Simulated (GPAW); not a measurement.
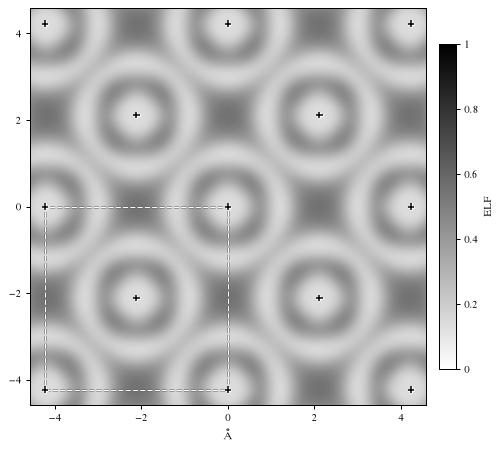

The electron localisation function on a plane through atoms (crosses mark nuclei in the plane).

Method: GPAW 26.7.0, Kohn-Sham DFT of a periodic cell, PBE, GPAW PAW data sets (gpaw-data 1.2.1).

Candidates:
A. C, a = 3.57 Å, b = 3.57 Å, c = 3.57 Å, α = 90.00°, β = 90.00°, γ = 90.00°. Space group Fd-3m.
B. SnSb, a = 4.31 Å, b = 4.31 Å, c = 10.72 Å, α = 90.00°, β = 90.00°, γ = 120.00°. Space group R-3m.
C. Nb, a = 4.23 Å, b = 4.23 Å, c = 4.23 Å, α = 90.00°, β = 90.00°, γ = 90.00°. Space group Fm-3m; computed pressure about −3 GPa in this cell.

Question: Which system is this?

Answer: Candidate C: Nb on the (100) plane of the conventional cell, which holds Nb. Nb–Nb (2.99 Å): the ELF is about 0.25 at the midpoint: no localised pair shows between them.

Cost: 3 timed runs behind this (PBE single point) took 9.8 to 42 s of wall time each, on one thread of Arm Neoverse V2. The hosts were shared with other jobs.
